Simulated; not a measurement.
# Geometry relaxation of C4HSi4 (part 2 of 5)

Continued. System: C4HSi4 (slab, 9 atoms in the cell). Method: DFT PBEsol, scalar-relativistic, plane waves, PAW, spin-polarised; cutoff 420 eV, 9×9×1 k-mesh, Gaussian smearing of 0.05 eV, collinear spins. The structure derives from an entry of the Crystallography Open Database. The input holds or restrains some coordinates. It belongs to a series of runs on one base structure; here: H put at a bridge Si-Si site.

Geometry of the input (Å; fractional positions):
```
3.0806  0.0000  0.0000
0.0000  3.0806  0.0000
0.0000  0.0000  26.6241
C  0.0000  0.5000  0.3193
Si 0.5000  0.5000  0.3602
C  0.5000  0.0000  0.4011
Si 0.0000  0.0000  0.4420
C  0.0000  0.5000  0.4831
Si 0.5000  0.5000  0.5238
C  0.5000  0.0000  0.5646
Si 0.0000  0.0000  0.6062
H  0.0000  0.5000  0.5701
```

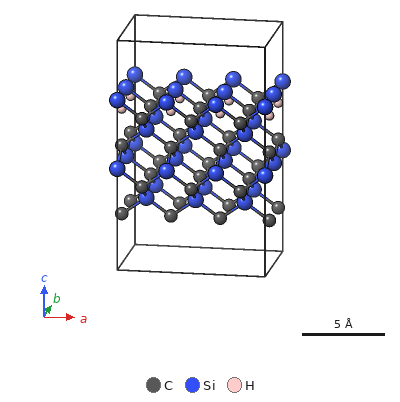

*The input geometry (ball-and-stick view of the 3 × 2 repeat of the cell, with the vacuum cut short, seen slightly off an axis). An atom can appear more than once, as a periodic image.*

Output, continued
```
SCF iter   1: F=—  HF=-3488.442953 eV  |F-HF|=—  |Δ(HF+E_count)|=         —  Δρ=4.21e-2 (↑4.21e-2 ↓4.20e-2)  dr2=4.57e1  dr2_m=1.61e-1  M=0.216 μB ∫|m|=0.387 μB  β_m=0.30  ethr=3.10e-3  p=-0.000 e·Å  D=-4.16e-7 V/Å  ΔV_dip=0.00 eV  dr2_dipole=1.27e1  V_vac-E_F(+/−)=8.47/8.47 eV  ⟨swp⟩=9.7  Hψ=9366  notcnv=0  defer=36
efield: sawtooth ramp at fractional position 0.9427 (placed from the atoms, in the widest stretch of the axis that holds none; the zero of the levels goes with the place), width 0.0400; the density the first Hamiltonian is built on has a dipole p = -0.000 e·Å; the dipole correction subtracts the counter field D = -4.16e-7 V/Å, which shifts the + side's vacuum level by +0.00 eV against the − side's; the planar-averaged density in the ramp window peaks in size at 7.8e-7 e/Å³
preconditioner: auto → LDOS  [metal: Δε(μ)=0.010 eV  Ē_g=11.752 eV  σ=0.050 eV  W_gap=0.11  n_scr=16 (ndim 8)  ℏωp=13.4 eV  f_vac=0.567  D(μ)=6.08/eV (n_scr^D=28)]
spin=Collinear: LDOS preconditioning applied to the charge; magnetization (m = ρ↑ − ρ↓) channel mixes plain (no charge-response kernel on spin).
SCF iter   2: F=—  HF=-3485.183641 eV  |F-HF|=—  |Δ(HF+E_count)|=    3.26e0  Δρ=2.76e-2 (↑2.73e-2 ↓2.76e-2)  dr2=2.87e1  dr2_m=9.84e-2  M=0.235 μB ∫|m|=0.349 μB  β_m=0.30  ethr=3.10e-3  p=0.013 e·Å  D=8.98e-3 V/Å  ΔV_dip=-0.24 eV  dr2_dipole=9.57e0  V_vac-E_F(+/−)=8.06/8.30 eV  ⟨swp⟩=3.0  Hψ=2966  notcnv=0  defer=199  κ⁻¹=1.0e0(r=1)
SCF iter   3: F=—  HF=-3482.942900 eV  |F-HF|=—  |Δ(HF+E_count)|=    2.24e0  Δρ=1.44e-2 (↑1.44e-2 ↓1.43e-2)  dr2=1.34e1  dr2_m=8.61e-2  M=0.206 μB ∫|m|=0.247 μB  β_m=0.30  ethr=3.10e-3  p=0.054 e·Å  D=3.90e-2 V/Å  ΔV_dip=-1.04 eV  dr2_dipole=5.22e0  V_vac-E_F(+/−)=6.70/7.74 eV  ⟨swp⟩=4.9  Hψ=3277  notcnv=0  defer=200  κ⁻¹=1.6e-2(r=2)
SCF iter   4: F=—  HF=-3482.917076 eV  |F-HF|=—  |Δ(HF+E_count)|=   2.58e-2  Δρ=1.40e-2 (↑1.40e-2 ↓1.37e-2)  dr2=9.07e0  dr2_m=6.24e-2  M=0.115 μB ∫|m|=0.170 μB  β_m=0.30  ethr=3.10e-3  p=0.067 e·Å  D=4.81e-2 V/Å  ΔV_dip=-1.28 eV  dr2_dipole=3.18e0  V_vac-E_F(+/−)=6.33/7.61 eV  ⟨swp⟩=2.0  Hψ=1818  notcnv=0  defer=197  κ⁻¹=1.6e-2(r=3)
SCF iter   5: F=—  HF=-3482.623948 eV  |F-HF|=—  |Δ(HF+E_count)|=   2.93e-1  Δρ=9.72e-3 (↑8.03e-3 ↓9.72e-3)  dr2=1.33e0  dr2_m=2.67e-2  M=0.253 μB ∫|m|=0.264 μB  β_m=0.30  ethr=3.10e-3  p=0.090 e·Å  D=6.47e-2 V/Å  ΔV_dip=-1.72 eV  dr2_dipole=2.60e-1  V_vac-E_F(+/−)=5.67/7.40 eV  ⟨swp⟩=3.5  Hψ=2513  notcnv=0  defer=196  κ⁻¹=3.2e-4(r=4)
SCF iter   6: F=—  HF=-3482.573930 eV  |F-HF|=—  |Δ(HF+E_count)|=   5.00e-2  Δρ=7.60e-3 (↑6.40e-3 ↓7.60e-3)  dr2=1.70e0  dr2_m=1.62e-2  M=0.237 μB ∫|m|=0.267 μB  β_m=0.30  ethr=3.10e-3  p=0.113 e·Å  D=8.06e-2 V/Å  ΔV_dip=-2.15 eV  dr2_dipole=6.03e-1  V_vac-E_F(+/−)=5.05/7.19 eV  ⟨swp⟩=3.7  Hψ=2237  notcnv=0  defer=176  κ⁻¹=1.7e-4(r=5)
SCF iter   7: F=—  HF=-3482.487922 eV  |F-HF|=—  |Δ(HF+E_count)|=   8.60e-2  Δρ=4.15e-3 (↑2.47e-3 ↓4.15e-3)  dr2=1.03e-1  dr2_m=1.06e-2  M=0.188 μB ∫|m|=0.205 μB  β_m=0.30  ethr=3.10e-3  p=0.092 e·Å  D=6.62e-2 V/Å  ΔV_dip=-1.76 eV  dr2_dipole=2.47e-2  V_vac-E_F(+/−)=5.59/7.35 eV  ⟨swp⟩=3.5  Hψ=1886  notcnv=0  defer=171  κ⁻¹=1.4e-4(r=6)
SCF iter   8: F=—  HF=-3482.492350 eV  |F-HF|=—  |Δ(HF+E_count)|=   4.43e-3  Δρ=3.46e-3 (↑2.02e-3 ↓3.46e-3)  dr2=7.41e-2  dr2_m=6.81e-3  M=0.203 μB ∫|m|=0.217 μB  β_m=0.30  ethr=3.12e-4  p=0.097 e·Å  D=6.93e-2 V/Å  ΔV_dip=-1.84 eV  dr2_dipole=1.94e-2  V_vac-E_F(+/−)=5.46/7.30 eV  ⟨swp⟩=2.8  Hψ=2275  notcnv=0  defer=175  κ⁻¹=1.3e-4(r=7)
SCF iter   9: F=—  HF=-3482.497847 eV  |F-HF|=—  |Δ(HF+E_count)|=   5.50e-3  Δρ=2.19e-3 (↑7.66e-4 ↓2.19e-3)  dr2=1.10e-2  dr2_m=4.38e-3  M=0.175 μB ∫|m|=0.189 μB  β_m=0.30  ethr=2.25e-4  p=0.093 e·Å  D=6.65e-2 V/Å  ΔV_dip=-1.77 eV  dr2_dipole=1.05e-3  V_vac-E_F(+/−)=5.56/7.33 eV  ⟨swp⟩=2.9  Hψ=1710  notcnv=0  defer=175  κ⁻¹=1.4e-5(r=8)
SCF iter  10: F=—  HF=-3482.500300 eV  |F-HF|=—  |Δ(HF+E_count)|=   2.45e-3  Δρ=1.66e-3 (↑6.67e-4 ↓1.66e-3)  dr2=5.16e-3  dr2_m=2.85e-3  M=0.174 μB ∫|m|=0.185 μB  β_m=1.20  ethr=3.32e-5  p=0.093 e·Å  D=6.65e-2 V/Å  ΔV_dip=-1.77 eV  dr2_dipole=6.38e-5  V_vac-E_F(+/−)=5.56/7.33 eV  ⟨swp⟩=2.0  Hψ=1828  notcnv=0  defer=175
Mixer restart at iter 10: flushing history
spin-set hold released at iteration 10 (site moments contracting): the magnetisation degrees of freedom join the quasi-Newton model from the next iteration; the mixer history was flushed
SCF iter  11: F=—  HF=-3482.504631 eV  |F-HF|=—  |Δ(HF+E_count)|=   4.33e-3  Δρ=7.49e-4 (↑3.35e-4 ↓7.49e-4)  dr2=3.24e-3  dr2_m=2.09e-4  M=0.156 μB ∫|m|=0.160 μB  β_m=0.36  ethr=1.56e-5  p=0.093 e·Å  D=6.65e-2 V/Å  ΔV_dip=-1.77 eV  dr2_dipole=1.26e-5  V_vac-E_F(+/−)=5.56/7.33 eV  ⟨swp⟩=2.0  Hψ=1887  notcnv=0  defer=175
density mixer auto → msr1: a metal under ldos (density of states about μ 1.20 of a free-electron gas's, 16 screened modes)
SCF iter  12: F=—  HF=-3482.504954 eV  |F-HF|=—  |Δ(HF+E_count)|=   3.24e-4  Δρ=4.70e-4 (↑4.70e-4 ↓3.91e-4)  dr2=1.62e-3  dr2_m=1.09e-4  M=0.146 μB ∫|m|=0.148 μB  β_m=0.68  ethr=9.81e-6  p=0.093 e·Å  D=6.66e-2 V/Å  ΔV_dip=-1.77 eV  dr2_dipole=2.49e-5  V_vac-E_F(+/−)=5.55/7.33 eV  ⟨swp⟩=1.9  Hψ=1430  notcnv=0  defer=175
SCF iter  13: F=—  HF=-3482.505271 eV  |F-HF|=—  |Δ(HF+E_count)|=   3.17e-4  Δρ=2.79e-4 (↑2.79e-4 ↓2.51e-4)  dr2=2.42e-4  dr2_m=1.08e-4  M=0.153 μB ∫|m|=0.154 μB  β_m=0.84  ethr=4.91e-6  p=0.093 e·Å  D=6.68e-2 V/Å  ΔV_dip=-1.78 eV  dr2_dipole=5.18e-6  V_vac-E_F(+/−)=5.54/7.32 eV  ⟨swp⟩=2.3  Hψ=1913  notcnv=0  defer=175
SCF iter  14: F=—  HF=-3482.505736 eV  |F-HF|=—  |Δ(HF+E_count)|=   4.65e-4  Δρ=4.80e-4 (↑4.80e-4 ↓4.30e-4)  dr2=2.60e-4  dr2_m=4.71e-4  M=0.195 μB ∫|m|=0.198 μB  β_m=0.92  ethr=7.33e-7  p=0.093 e·Å  D=6.69e-2 V/Å  ΔV_dip=-1.78 eV  dr2_dipole=6.49e-5  V_vac-E_F(+/−)=5.54/7.32 eV  ⟨swp⟩=2.6  Hψ=2125  notcnv=0  defer=175  recentre
SCF iter  15: F=—  HF=-3482.505940 eV  |F-HF|=—  |Δ(HF+E_count)|=   2.05e-4  Δρ=5.42e-4 (↑5.42e-4 ↓4.82e-4)  dr2=3.18e-4  dr2_m=5.92e-4  M=0.208 μB ∫|m|=0.212 μB  β_m=0.96  ethr=7.33e-7  p=0.093 e·Å  D=6.68e-2 V/Å  ΔV_dip=-1.78 eV  dr2_dipole=9.04e-5  V_vac-E_F(+/−)=5.54/7.32 eV  ⟨swp⟩=1.4  Hψ=1173  notcnv=0  defer=175
SCF iter  16: F=—  HF=-3482.506502 eV  |F-HF|=—  |Δ(HF+E_count)|=   5.62e-4  Δρ=6.94e-4 (↑6.94e-4 ↓5.86e-4)  dr2=8.27e-4  dr2_m=9.39e-4  M=0.232 μB ∫|m|=0.238 μB  β_m=0.55  ethr=7.33e-7  p=0.093 e·Å  D=6.68e-2 V/Å  ΔV_dip=-1.78 eV  dr2_dipole=3.19e-4  V_vac-E_F(+/−)=5.54/7.32 eV  ⟨swp⟩=2.0  Hψ=1795  notcnv=0  defer=175
SCF iter  17: F=—  HF=-3482.505694 eV  |F-HF|=—  |Δ(HF+E_count)|=   8.08e-4  Δρ=4.49e-4 (↑4.49e-4 ↓4.23e-4)  dr2=1.00e-4  dr2_m=4.30e-4  M=0.193 μB ∫|m|=0.196 μB  β_m=0.99  ethr=7.33e-7  p=0.093 e·Å  D=6.68e-2 V/Å  ΔV_dip=-1.78 eV  dr2_dipole=1.69e-5  V_vac-E_F(+/−)=5.54/7.32 eV  ⟨swp⟩=2.0  Hψ=1819  notcnv=0  defer=175
SCF iter  18: F=—  HF=-3482.505202 eV  |F-HF|=—  |Δ(HF+E_count)|=   4.93e-4  Δρ=2.04e-4 (↑2.04e-4 ↓1.55e-4)  dr2=1.53e-4  dr2_m=7.34e-5  M=0.142 μB ∫|m|=0.143 μB  β_m=1.00  ethr=3.04e-7  p=0.093 e·Å  D=6.68e-2 V/Å  ΔV_dip=-1.78 eV  dr2_dipole=6.18e-5  V_vac-E_F(+/−)=5.54/7.32 eV  ⟨swp⟩=3.0  Hψ=2051  notcnv=0  defer=175
SCF iter  19: F=—  HF=-3482.505120 eV  |F-HF|=—  |Δ(HF+E_count)|=   8.14e-5  Δρ=5.33e-5 (↑4.00e-5 ↓5.33e-5)  dr2=3.30e-4  dr2_m=8.31e-7  M=0.111 μB ∫|m|=0.128 μB  β_m=0.95  ethr=3.04e-7  p=0.093 e·Å  D=6.68e-2 V/Å  ΔV_dip=-1.78 eV  dr2_dipole=1.52e-4  V_vac-E_F(+/−)=5.54/7.31 eV  ⟨swp⟩=2.2  Hψ=1884  notcnv=0  defer=175
SCF iter  20: F=-3482.504758 eV  HF=-3482.505121 eV  |F-HF|=3.63e-4  |Δ(HF+E_count)|=   1.06e-6  Δρ=5.42e-5 (↑5.42e-5 ↓3.12e-5)  dr2=2.56e-4  dr2_m=1.01e-6  M=0.117 μB ∫|m|=0.127 μB  β_m=0.97  ethr=3.04e-7  p=0.093 e·Å  D=6.68e-2 V/Å  ΔV_dip=-1.78 eV  dr2_dipole=1.14e-4  V_vac-E_F(+/−)=5.54/7.31 eV  ⟨swp⟩=1.0  Hψ=1172  notcnv=0  defer=175
SCF iter  21: F=-3482.504999 eV  HF=-3482.505148 eV  |F-HF|=1.49e-4  |Δ(HF+E_count)|=   2.64e-5  Δρ=1.23e-4 (↑1.23e-4 ↓8.19e-5)  dr2=1.24e-4  dr2_m=2.37e-5  M=0.136 μB ∫|m|=0.137 μB  β_m=0.55  ethr=3.04e-7  p=0.093 e·Å  D=6.68e-2 V/Å  ΔV_dip=-1.78 eV  dr2_dipole=5.19e-5  V_vac-E_F(+/−)=5.54/7.31 eV  ⟨swp⟩=1.9  Hψ=1221  notcnv=0  defer=175
SCF iter  22: F=-3482.505393 eV  HF=-3482.505331 eV  |F-HF|=6.20e-5  |Δ(HF+E_count)|=   1.83e-4  Δρ=2.97e-4 (↑2.97e-4 ↓2.55e-4)  dr2=8.74e-5  dr2_m=1.76e-4  M=0.168 μB ∫|m|=0.170 μB  β_m=0.26  ethr=3.04e-7  p=0.093 e·Å  D=6.67e-2 V/Å  ΔV_dip=-1.78 eV  dr2_dipole=3.38e-5  V_vac-E_F(+/−)=5.54/7.32 eV  ⟨swp⟩=2.2  Hψ=1828  notcnv=0  defer=175
SCF iter  23: F=-3482.505530 eV  HF=-3482.506141 eV  |F-HF|=6.12e-4  |Δ(HF+E_count)|=   8.11e-4  Δρ=6.30e-4 (↑6.30e-4 ↓5.02e-4)  dr2=9.73e-4  dr2_m=7.38e-4  M=0.217 μB ∫|m|=0.222 μB  β_m=0.73  ethr=2.65e-7  p=0.093 e·Å  D=6.68e-2 V/Å  ΔV_dip=-1.78 eV  dr2_dipole=4.16e-4  V_vac-E_F(+/−)=5.54/7.32 eV  ⟨swp⟩=3.0  Hψ=2103  notcnv=0  defer=173  recentre
SCF iter  24: F=-3482.505255 eV  HF=-3482.505354 eV  |F-HF|=9.91e-5  |Δ(HF+E_count)|=   7.87e-4  Δρ=3.75e-4 (↑3.75e-4 ↓3.00e-4)  dr2=2.72e-4  dr2_m=2.55e-4  M=0.141 μB ∫|m|=0.143 μB  β_m=0.40  ethr=2.65e-7  p=0.093 e·Å  D=6.70e-2 V/Å  ΔV_dip=-1.78 eV  dr2_dipole=1.17e-4  V_vac-E_F(+/−)=5.53/7.32 eV  ⟨swp⟩=3.1  Hψ=2320  notcnv=0  defer=172
SCF iter  25: F=-3482.504837 eV  HF=-3482.506390 eV  |F-HF|=1.55e-3  |Δ(HF+E_count)|=   1.04e-3  Δρ=7.16e-4 (↑7.16e-4 ↓5.51e-4)  dr2=1.75e-3  dr2_m=9.21e-4  M=0.211 μB ∫|m|=0.217 μB  β_m=0.41  ethr=2.65e-7  p=0.093 e·Å  D=6.69e-2 V/Å  ΔV_dip=-1.78 eV  dr2_dipole=7.85e-4  V_vac-E_F(+/−)=5.54/7.32 eV  ⟨swp⟩=3.2  Hψ=2410  notcnv=0  defer=172  recentre
SCF iter  26: F=-3482.504897 eV  HF=-3482.506387 eV  |F-HF|=1.49e-3  |Δ(HF+E_count)|=   2.92e-6  Δρ=7.14e-4 (↑7.14e-4 ↓5.51e-4)  dr2=1.71e-3  dr2_m=9.18e-4  M=0.212 μB ∫|m|=0.217 μB  β_m=0.21  ethr=2.65e-7  p=0.093 e·Å  D=6.69e-2 V/Å  ΔV_dip=-1.78 eV  dr2_dipole=7.63e-4  V_vac-E_F(+/−)=5.54/7.32 eV  ⟨swp⟩=1.0  Hψ=1175  notcnv=0  defer=172
SCF iter  27: F=-3482.502515 eV  HF=-3482.508058 eV  |F-HF|=5.54e-3  |Δ(HF+E_count)|=   1.67e-3  Δρ=1.07e-3 (↑1.07e-3 ↓7.85e-4)  dr2=5.32e-3  dr2_m=1.96e-3  M=0.269 μB ∫|m|=0.279 μB  β_m=0.99  ethr=2.65e-7  p=0.093 e·Å  D=6.68e-2 V/Å  ΔV_dip=-1.78 eV  dr2_dipole=2.34e-3  V_vac-E_F(+/−)=5.54/7.32 eV  ⟨swp⟩=3.1  Hψ=2139  notcnv=0  defer=172  recentre
SCF iter  28: F=-3482.505955 eV  HF=-3482.506192 eV  |F-HF|=2.37e-4  |Δ(HF+E_count)|=   1.87e-3  Δρ=6.25e-4 (↑6.25e-4 ↓5.36e-4)  dr2=7.47e-4  dr2_m=7.73e-4  M=0.211 μB ∫|m|=0.216 μB  β_m=0.70  ethr=2.65e-7  p=0.093 e·Å  D=6.69e-2 V/Å  ΔV_dip=-1.78 eV  dr2_dipole=3.05e-4  V_vac-E_F(+/−)=5.54/7.32 eV  ⟨swp⟩=3.1  Hψ=2117  notcnv=0  defer=172
SCF iter  29: F=-3482.507564 eV  HF=-3482.507013 eV  |F-HF|=5.51e-4  |Δ(HF+E_count)|=   8.21e-4  Δρ=7.77e-4 (↑7.77e-4 ↓6.88e-4)  dr2=5.65e-4  dr2_m=1.22e-3  M=0.245 μB ∫|m|=0.253 μB  β_m=0.88  ethr=2.65e-7  p=0.094 e·Å  D=6.70e-2 V/Å  ΔV_dip=-1.78 eV  dr2_dipole=1.83e-4  V_vac-E_F(+/−)=5.54/7.32 eV  ⟨swp⟩=2.8  Hψ=1958  notcnv=0  defer=168
SCF iter  30: F=-3482.505854 eV  HF=-3482.505594 eV  |F-HF|=2.60e-4  |Δ(HF+E_count)|=   1.42e-3  Δρ=4.33e-4 (↑4.33e-4 ↓3.88e-4)  dr2=1.12e-4  dr2_m=3.87e-4  M=0.176 μB ∫|m|=0.179 μB  β_m=1.00  ethr=2.65e-7  p=0.094 e·Å  D=6.70e-2 V/Å  ΔV_dip=-1.78 eV  dr2_dipole=3.62e-5  V_vac-E_F(+/−)=5.54/7.32 eV  ⟨swp⟩=3.2  Hψ=2291  notcnv=0  defer=168  recentre
SCF iter  31: F=-3482.505958 eV  HF=-3482.505854 eV  |F-HF|=1.03e-4  |Δ(HF+E_count)|=   2.61e-4  Δρ=5.24e-4 (↑5.24e-4 ↓4.63e-4)  dr2=3.47e-4  dr2_m=5.62e-4  M=0.195 μB ∫|m|=0.198 μB  β_m=0.72  ethr=2.65e-7  p=0.093 e·Å  D=6.70e-2 V/Å  ΔV_dip=-1.78 eV  dr2_dipole=1.35e-4  V_vac-E_F(+/−)=5.54/7.32 eV  ⟨swp⟩=2.2  Hψ=1729  notcnv=0  defer=168  recentre
SCF iter  32: F=-3482.505875 eV  HF=-3482.505568 eV  |F-HF|=3.07e-4  |Δ(HF+E_count)|=   2.86e-4  Δρ=4.13e-4 (↑4.13e-4 ↓3.80e-4)  dr2=6.05e-5  dr2_m=3.62e-4  M=0.177 μB ∫|m|=0.180 μB  β_m=0.41  ethr=2.65e-7  p=0.094 e·Å  D=6.70e-2 V/Å  ΔV_dip=-1.78 eV  dr2_dipole=1.36e-5  V_vac-E_F(+/−)=5.53/7.32 eV  ⟨swp⟩=2.0  Hψ=1786  notcnv=0  defer=168  recentre
SCF iter  33: F=-3482.507138 eV  HF=-3482.506352 eV  |F-HF|=7.87e-4  |Δ(HF+E_count)|=   7.84e-4  Δρ=6.22e-4 (↑6.22e-4 ↓5.85e-4)  dr2=9.47e-5  dr2_m=8.34e-4  M=0.224 μB ∫|m|=0.230 μB  β_m=0.19  ethr=1.83e-7  p=0.094 e·Å  D=6.70e-2 V/Å  ΔV_dip=-1.79 eV  dr2_dipole=2.39e-6  V_vac-E_F(+/−)=5.54/7.32 eV  ⟨swp⟩=3.0  Hψ=2107  notcnv=0  defer=168  recentre
SCF iter  34: F=-3482.507949 eV  HF=-3482.506919 eV  |F-HF|=1.03e-3  |Δ(HF+E_count)|=   5.68e-4  Δρ=7.35e-4 (↑7.35e-4 ↓6.84e-4)  dr2=1.85e-4  dr2_m=1.14e-3  M=0.245 μB ∫|m|=0.252 μB  β_m=0.10  ethr=1.83e-7  p=0.094 e·Å  D=6.71e-2 V/Å  ΔV_dip=-1.79 eV  dr2_dipole=9.12e-6  V_vac-E_F(+/−)=5.54/7.32 eV  ⟨swp⟩=2.4  Hψ=1907  notcnv=0  defer=164
SCF iter  35: F=-3482.508793 eV  HF=-3482.507630 eV  |F-HF|=1.16e-3  |Δ(HF+E_count)|=   7.10e-4  Δρ=8.77e-4 (↑8.77e-4 ↓7.91e-4)  dr2=4.26e-4  dr2_m=1.59e-3  M=0.269 μB ∫|m|=0.278 μB  β_m=0.17  ethr=1.83e-7  p=0.094 e·Å  D=6.71e-2 V/Å  ΔV_dip=-1.79 eV  dr2_dipole=9.85e-5  V_vac-E_F(+/−)=5.54/7.33 eV  ⟨swp⟩=2.6  Hψ=1894  notcnv=0  defer=164
SCF iter  36: F=-3482.512124 eV  HF=-3482.509458 eV  |F-HF|=2.67e-3  |Δ(HF+E_count)|=   1.83e-3  Δρ=1.18e-3 (↑1.18e-3 ↓1.10e-3)  dr2=4.02e-4  dr2_m=2.99e-3  M=0.323 μB ∫|m|=0.335 μB  β_m=0.39  ethr=1.83e-7  p=0.094 e·Å  D=6.71e-2 V/Å  ΔV_dip=-1.79 eV  dr2_dipole=7.85e-5  V_vac-E_F(+/−)=5.54/7.33 eV  ⟨swp⟩=3.2  Hψ=2177  notcnv=0  defer=164
SCF iter  37: F=-3482.506584 eV  HF=-3482.506660 eV  |F-HF|=7.63e-5  |Δ(HF+E_count)|=   2.80e-3  Δρ=6.54e-4 (↑6.54e-4 ↓6.54e-4)  dr2=8.06e-4  dr2_m=9.58e-4  M=0.239 μB ∫|m|=0.245 μB  β_m=0.38  ethr=1.83e-7  p=0.094 e·Å  D=6.73e-2 V/Å  ΔV_dip=-1.79 eV  dr2_dipole=3.41e-4  V_vac-E_F(+/−)=5.53/7.32 eV  ⟨swp⟩=3.6  Hψ=2782  notcnv=0  defer=164  recentre
SCF iter  38: F=-3482.508265 eV  HF=-3482.507241 eV  |F-HF|=1.02e-3  |Δ(HF+E_count)|=   5.81e-4  Δρ=7.61e-4 (↑7.61e-4 ↓7.54e-4)  dr2=2.87e-4  dr2_m=1.32e-3  M=0.264 μB ∫|m|=0.272 μB  β_m=0.25  ethr=1.83e-7  p=0.094 e·Å  D=6.73e-2 V/Å  ΔV_dip=-1.79 eV  dr2_dipole=1.05e-4  V_vac-E_F(+/−)=5.54/7.33 eV  ⟨swp⟩=2.3  Hψ=1991  notcnv=0  defer=164  recentre
```

Run time: the PBEsol relaxation behind this (9 atoms in its input) took 3.7 min of wall time on 2 threads of Intel Xeon 6975P-C (Granite Rapids), with a peak memory of 0.98 GiB. Launch command: `dft run input.yaml --threads 2 --pin off --max-ram 5120MiB --backend cpu --events-out ev --progress --plain --runs-dir out`. The host was shared, and the program was a development build.
